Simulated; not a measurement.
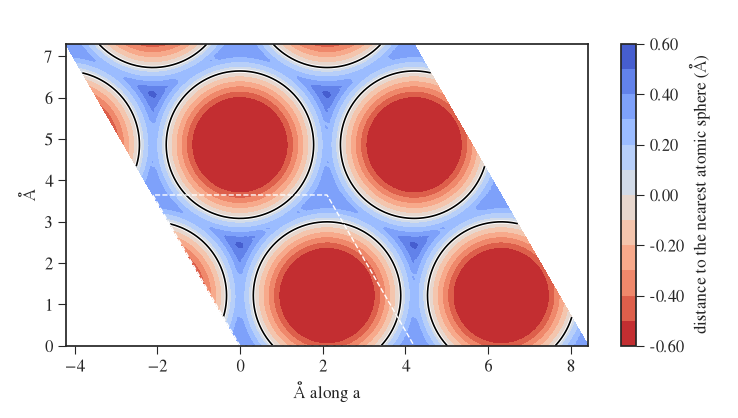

Map of the distance to the nearest atomic sphere in GeTe (R3m), computed on the section z = 0.900 (parallel to a and b; the dashed line is one cell). The black line marks the spheres' surfaces; positive values are empty space; unlabelled circles belong to atoms above or below the section.

The atoms' radii are Shannon crystal radii (six-coordinate where tabulated): Ge 0.87 Å, Te 2.07 Å.

The cell is taken from the end point of a relaxation with DFT, PBE-D3(BJ), plane waves, PAW.

```
Ge Te
1.0
     4.21298    0.00000    0.00000
    -2.10649    3.64855    0.00000
     0.00000    0.00000   11.09514
Ge Te
3 3
Direct
  0.00000 0.00000 0.00739
  0.66667 0.33333 0.34072
  0.33333 0.66667 0.67406
  0.33333 0.66667 0.13828
  0.00000 0.00000 0.47161
  0.66667 0.33333 0.80494
```

Where is the largest hole in this section, and how large is it?

Answer. At 0.333, 0.667, 0.900 (fractional), where the distance reaches 0.58 Å; it is enclosed by 4 Te in a tetrahedral arrangement. It is the largest hole of the crystal.

How much of the crystal lies outside the spheres?

Answer. About 30 % of the cell's volume, and 35 % of this section's area.

What can pass through?

Answer. The largest sphere that fits anywhere has a diameter of 1.16 Å; the largest that can travel through the crystal, about 0.8 Å.

Timing: the PBE-D3(BJ) relaxation behind this (2 atoms in its input) took 3.1 s of wall time on 4 threads of AMD EPYC 9R14 (Zen 4), with a peak memory of 0.46 GiB. Command: `dft run input.yaml --threads 4 --pin off --max-ram 7372MiB --backend cpu --events-out ev --progress --plain --runs-dir out`. The host was shared with other jobs. The program was a development build.
